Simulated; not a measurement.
Structure data:

```
Ti Mo
1.0
     3.04080    0.00000    0.00000
     0.00000    4.45323    0.00000
     0.00000    0.00000    4.10555
Ti Mo
2 2
Direct
  0.50000 0.00000 0.50000
  0.00000 0.50000 0.50000
  0.00000 0.00000 0.00000
  0.50000 0.50000 0.00000
```

Q: What crystal do these data define?

A: Formula: TiMo. The atoms follow space group Cmmm (No. 65); the Bravais lattice is base-centred orthorhombic. The cell has 4 atoms, namely 2 Ti, 2 Mo. The Ti atoms are each bonded to four Mo and four Ti in a cubic arrangement (2.55 Å to Mo, 2.70 Å to Ti). Around each Mo lie four Ti and four Mo in a cubic arrangement (2.55 Å to Ti, 2.70 Å to Mo). Some metal-metal contacts may not be counted. The bonds build a three-dimensional framework.

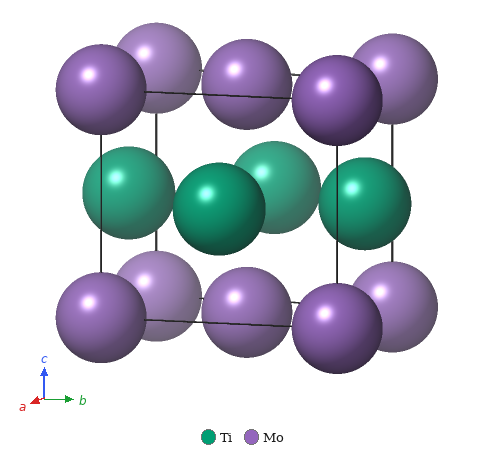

A spheres-only rendering, viewed slightly off an axis. The wireframe shows the conventional unit cell. Colours: titanium teal, molybdenum purple.

The structure comes from a structure listed in the Materials Project. Later steps of the study changed the cell or its atoms. A calculation with the program used it as input.

At this level of theory the cell isn't at rest (compressed, at 32 GPa), so its distances can differ from those at equilibrium, the more so the softer the solid.

Run time: the PBE single point behind this (4 atoms in its input) took 16 s of wall time on one thread (processor not recorded). The program was a development build.
